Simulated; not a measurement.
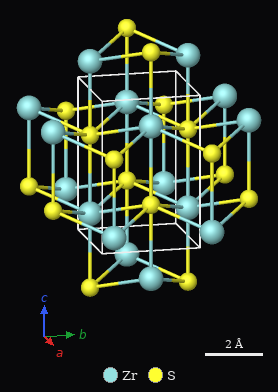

Crystalline ZrS (set up in P4/nmm) (coarse preliminary run), before the relaxation. A ball-and-stick model of the cell of the calculation, seen slightly off an axis.

Computed with DFT PBE+D3(BJ), scalar-relativistic, plane waves, PAW.

Input
```yaml
crystal:
  lattice:
    - [3.58774304, 0.0, 0.0]
    - [0.0, 3.58774304, 0.0]
    - [0.0, 0.0, 5.59907484]
  atoms:
    - { symbol: Zr, position: [0.0, 0.5, 0.81685817] }
    - { symbol: Zr, position: [0.5, 0.0, 0.18314186] }
    - { symbol: S, position: [0.0, 0.5, 0.30192488] }
    - { symbol: S, position: [0.5, 0.0, 0.69807512] }
basis:
  ecutwfc: 420
kpoints:
  mp_grid: { grid: [6, 6, 4] }
hamiltonian:
  xc: pbe
  dispersion: d3bj
scf:
  occupations: { method: gaussian, width: 0.1 }
  lower_state_search: "off"
output:
  forces: true
  stress: true
  eigenvalues: true
relax:
  adjacent_minimum: "off"
  f_tol: 0.04
  max_steps: 70
  cell: { stress_tol: 0.4 }
```

Run as
```bash
dft run input.yaml --threads 1 --pin off --max-ram 2048MiB --backend cpu --events-out ev --progress --plain --runs-dir out
```

> Predict the outcome.

The largest moves relative to the cell, 0.043 Å, are those of S3 and S4. S4 goes along −c. By element the largest moves are S 0.043 Å, Zr 0.011 Å. The drawn cell changes as follows: a = b 3.588 → 3.538 Å (−1.4 %), c 5.599 → 5.520 Å (−1.4 %); the volume changes by −4.1 %. Some distances before and after: Zr1–S3 2.883 → 2.788 Å, Zr1–Zr2 3.262 → 3.231 Å, Zr1–S4 2.623 → 2.595 Å, Zr1–S3 (another image) 2.716 → 2.732 Å. The space group stays P4/nmm (No. 129). Over 2 accepted moves (4 points after the start) the energy falls by 12.0 meV per atom. Largest force component: 0.089 eV/Å at the start, 0.015 eV/Å at the end. Pressure: −4.53 GPa at the start and 0.26 GPa at the end. The line search rejected the trial step at point 1 of the run. At 1 point the geometry stayed and the basis and grid were re-selected for the new cell (energy shift of 0.1 meV per atom at most each time).

Step by step:

| step | E − E(0), meV/atom | largest force component, eV/Å | pressure, GPa | volume, Å³/atom | note |
| --- | --- | --- | --- | --- | --- |
| 0 | 0.00 | 0.0893 | -4.53 | 18.018 |  |
| 1 | 21.18 | 0.6063 | 8.21 | 16.362 | rejected |
| 2 | -11.40 | 0.1252 | -0.77 | 17.432 |  |
| 3 | -12.13 | 0.0151 | 0.26 | 17.278 |  |
| 4 | -12.03 | 0.0152 | 0.26 | 17.278 | same geometry, new basis |

After the run, drawn alike:

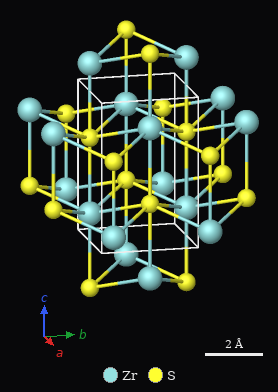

Cost: the PBE+D3(BJ) cell relaxation behind this (4 atoms in its input) needed 14 s of wall time on one thread of Arm Neoverse V1, with a peak memory of 0.35 GiB. The host was shared, so the time is rough. The program was a development build.
